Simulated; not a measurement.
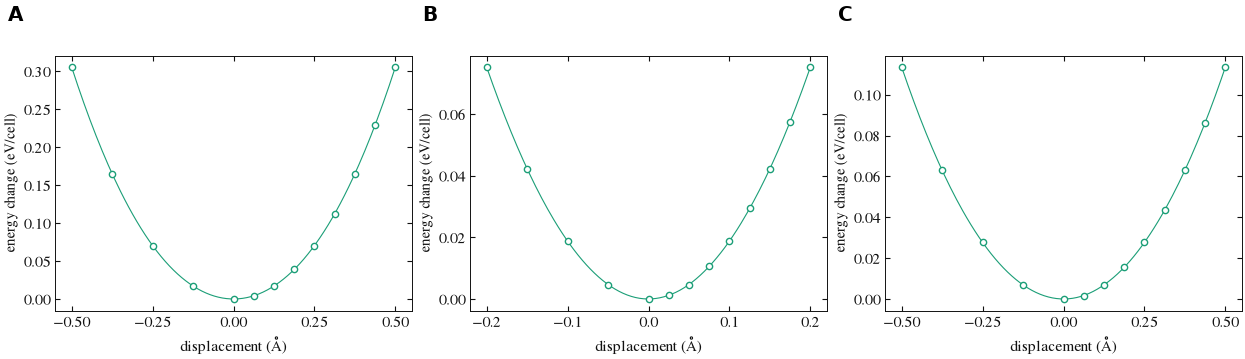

Each panel shows the energy change against displacement for one of these solids: CsBr, Pm-3m (No. 221), 39.4 Å³/atom, moved element Cs, direction [0.0, 1.0, 0.0]; SrO, Fm-3m (No. 225), 17.0 Å³/atom, moved element Sr, direction [0.57735, 0.57735, 0.57735]; ZnAu, Pm-3m (No. 221), 15.6 Å³/atom, moved element Zn, direction [0.0, 0.0, 1.0].

Computed with an electronic-structure code: all atoms of one element of a crystal moved along a line, all else fixed, by plane-wave density functional theory with PAW datasets, free energies less that of the undisturbed cell, pressure positive in compression; scalar-relativistic. Level: PBE, no spin polarisation.

Match the panels to the solids.

A is SrO (energy change from 0.0000 eV/cell to 0.3055 eV/cell); B is ZnAu (energy change from 0.0000 eV/cell to 0.0753 eV/cell); C is CsBr (energy change from 0.0000 eV/cell to 0.1135 eV/cell).

For CsBr, limits of the calculation: reference crystal is not relaxed.

For SrO, limits of the calculation: reference crystal is not relaxed.

For ZnAu, limits of the calculation: reference crystal is not relaxed.

Run times: 27 of the runs behind this (PBE single point; inputs of 2 atoms) needed 0.99 to 28 s of wall time each (median 4.2 s), on one thread of Arm Neoverse V1 or Arm Neoverse V2. The hosts were shared with other jobs. The program was a development build.
